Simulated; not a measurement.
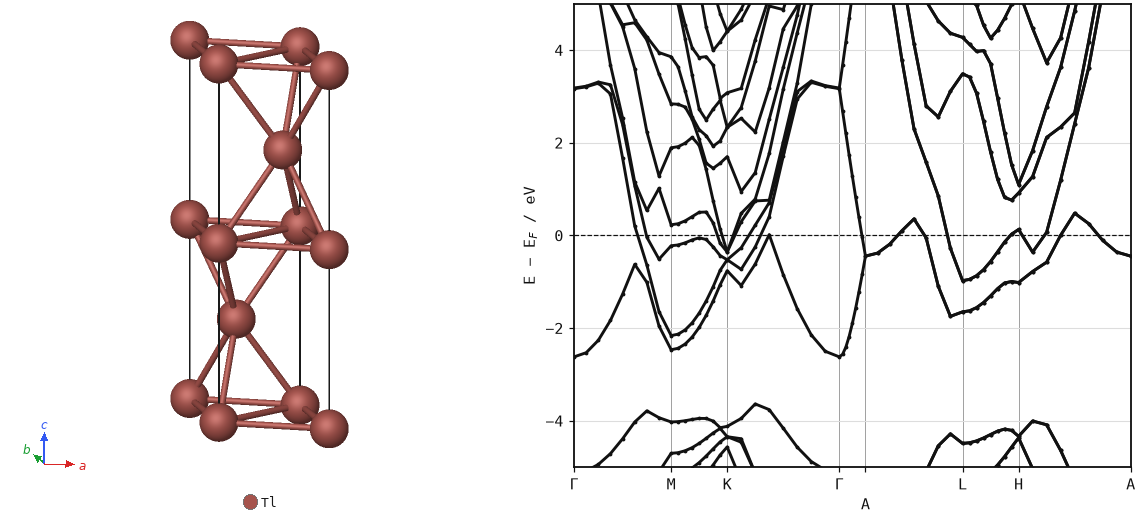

Band structure, beside the structure. Energies are counted from the Fermi level. The path runs straight from each named point to the next.

System: Tl, space group P6_3/mmc (No. 194), 4 atoms in the cell.

Space group P6_3/mmc (No. 194). a = 3.509 Å, b = 3.509 Å, c = 11.266 Å, α = 90.00°, β = 90.00°, γ = 120.00°
```tsv
atom	site	symmetry	x	y	z
Tl	2c	-6m2	0.6667	0.3333	0.7500
Tl	2a	-3m.	0.0000	0.0000	0.5000
```

PBE, all-electron LAPW, no spin polarisation, no spin-orbit coupling, 9×9×3 k mesh, Fermi-Dirac smearing of 0.05 eV.

> Is there a gap at the Fermi level?

A metal: bands cross the Fermi level along this path.

Spin-orbit coupling is left out, which matters for Tl. Bands are joined in order of energy, so crossings between the computed points show as kinks or gaps.

Timing: the PBE band structure behind this (4 atoms in its input) took 25 s (wall time) on 2 threads of AMD EPYC 7R13 (Zen 3), with a peak memory of 0.54 GiB. The host was shared with other jobs. The program was a development build.
